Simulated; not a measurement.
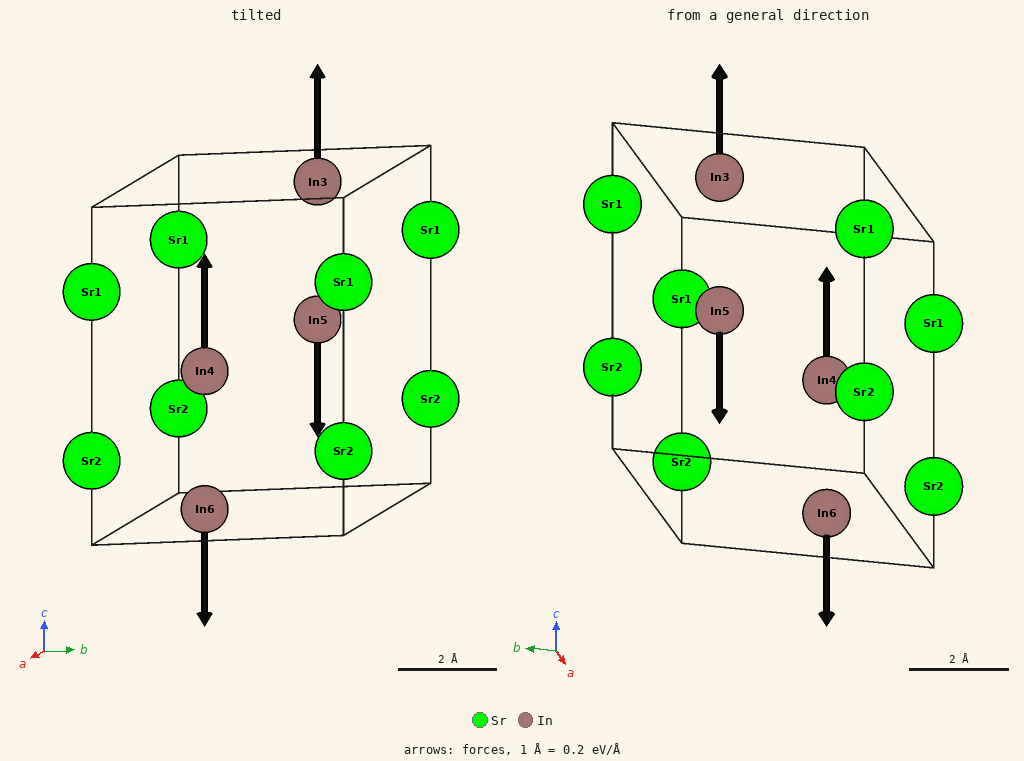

A spheres-only rendering, viewed slightly off an axis and from a general direction. The edges of the simulation cell are marked. The arrows are the computed forces on the atoms.

System: SrIn$_{2}$. All computed values are from DFT PBEsol, scalar-relativistic, plane waves, PAW. Settings: plane-wave cutoff 420 eV, a 12×12×8 k-point grid, Gaussian smearing of 0.15 eV, no spin polarisation.

> Judging by the arrows, is the geometry relaxed?

No. The atoms still feel forces of up to about 0.41 eV/Å, far above a usual threshold of 0.01 to 0.03 eV/Å.

> Which atom is pushed hardest?

All In atoms, about 0.41 eV/Å.

The model was built from a structure listed in the Materials Project. The cell was then strained or its atoms displaced on purpose. The program was used for an electronic-structure calculation on it.

Cost: the PBEsol single point behind this (6 atoms in its input) needed 44 s (wall time) on one thread of Arm Neoverse V2, with a peak memory of 0.7 GiB. The host was shared with other jobs. The program was a development build.
